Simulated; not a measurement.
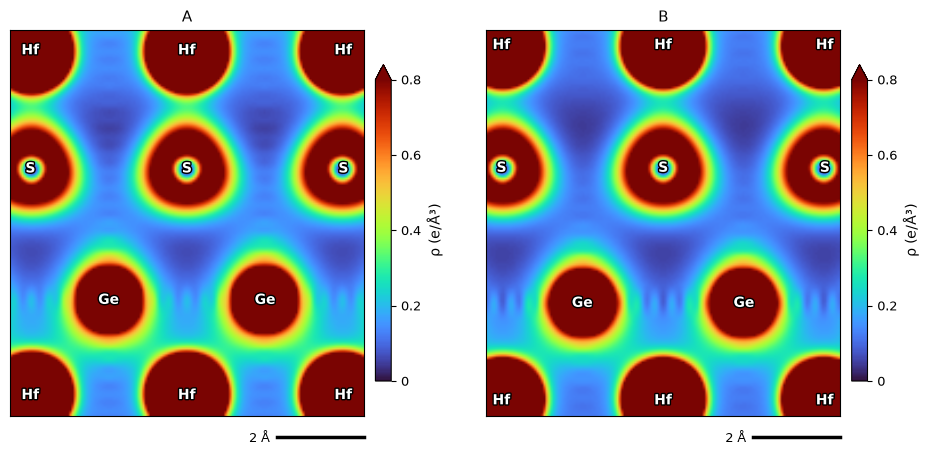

HfGeS. The valence charge density (pseudo) of two cells that differ in size, on the (100) plane of each (indices in the axes of the calculation cell), at one length scale and on one colour scale; one has 16.9 and the other 18.6 Å³ an atom.

Space group P4/nmm.

The calculation used DFT PBEsol, scalar-relativistic, plane waves, PAW.

Core electrons are frozen (PAW), and the valence fields are smoothed inside the atomic spheres.

Which panel shows the smaller cell, and what does the compression change?

Answer. Panel A is the smaller cell, by 9 % in volume. From the larger cell to the smaller, Hf–S goes from 2.82 to 2.71 Å, and the density at its midpoint from 0.28 to 0.34 e/Å³; Hf–Ge goes from 2.90 to 2.82 Å, and the density at its midpoint from 0.27 to 0.3 e/Å³; the pressure goes from −11 to 0.0 GPa.

Wall times with 6 atoms in the input: PBEsol single point, 1.9 min; PBEsol fixed-volume relaxation, 2 min. They ran on one thread of Arm Neoverse V2. Each time covers all that its run computed. The hosts were shared, so the times are rough. The program was a development build.
